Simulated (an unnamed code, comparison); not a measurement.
System: WP₂ (alpha, monoclinic OsGe2-type), space group C2/m (No. 12).

How it was computed, with the unnamed code: density functional and related methods for the ideal system with static nuclei, beside a published experiment.

The measurement: single-crystal X-ray diffraction; crystal grown by iodine chemical vapour transport.

Settings: LDA: 420 eV, k mesh 12×12×6, own relaxed cell; PBE: 420 eV, k mesh 12×12×6, own relaxed cell; PBE+D3(BJ): 420 eV, k mesh 12×12×6, own relaxed cell; PBEsol: 420 eV, k mesh 12×12×6, own relaxed cell; r2SCAN: 500 eV, k mesh 12×12×6, own relaxed cell.

What does the calculation give for the lattice constant b (C2/m, standard setting) by several levels of theory beside the measured value? The cases: LDA; PBE; PBE+D3(BJ); PBEsol; r2SCAN.

The measured value is 3.1615 ± 0.0003 Å. Nearest: PBEsol. From nearest to farthest: PBEsol 3.151 (−0.3 %); PBE+D3(BJ) 3.143 (−0.6 %); PBE 3.189 (+0.9 %); LDA 3.133 (−0.9 %); r2SCAN 3.190 (+0.9 %) (values in Å). The measurement lies within the span of the levels: LDA falls short and PBE overshoots, the usual pattern of over- and underbinding.

```json
{"source": "LDA", "lattice constant (Å)": "3.133"}
{"source": "PBE", "lattice constant (Å)": "3.189"}
{"source": "PBE+D3(BJ)", "lattice constant (Å)": "3.143"}
{"source": "PBEsol", "lattice constant (Å)": "3.151"}
{"source": "r2SCAN", "lattice constant (Å)": "3.190"}
{"source": "measured", "lattice constant (Å)": "3.162"}
```

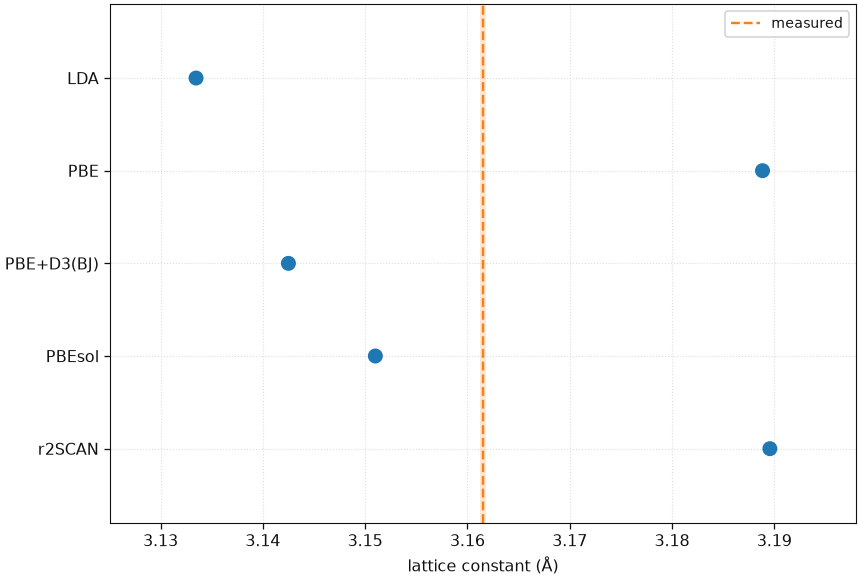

Keep in mind: about the measurement and the calculation: same unique axis of the same C2/m cell; measured at unstated temperature, computed with static nuclei; runs made as convergence tests (coarser mesh, lower cutoff, thinner slab) are left out here.

Notes kept with the whole set of runs made for this paper; some concern runs or levels that aren't shown here:
- Cells, moduli and phonons were computed without spin-orbit coupling.
- The levels marked 'coarse k mesh' or 'cutoff lowered' are unconverged on purpose, to show what the saving costs.
- The levels differ in their occupations: smearing of 0.15 eV for PBE, coarse k mesh, PBEsol; smearing of 0.1 eV for LDA, PBE, PBE+D3(BJ), r2SCAN.

Wall times with 6 atoms in the input, where recorded: PBEsol single point, 1.3 s on 4 threads; PBE single point (2 runs), 0.97 to 12 s each on 1 to 4 threads; PBE+D3(BJ) cell relaxation, 30 s on 4 threads; LDA cell relaxation, 32 s on 4 threads; PBEsol cell relaxation (2 runs), 34 to 39 s each on 4 threads; PBE cell relaxation (3 runs), 25 to 60 s each on 1 to 4 threads; r2SCAN cell relaxation, 46 s on 4 threads. They ran on Intel Xeon 6975P-C (Granite Rapids) or Intel Xeon at 2.7 GHz. This isn't a like-for-like benchmark. The hosts were shared, and the unnamed code was a development build.
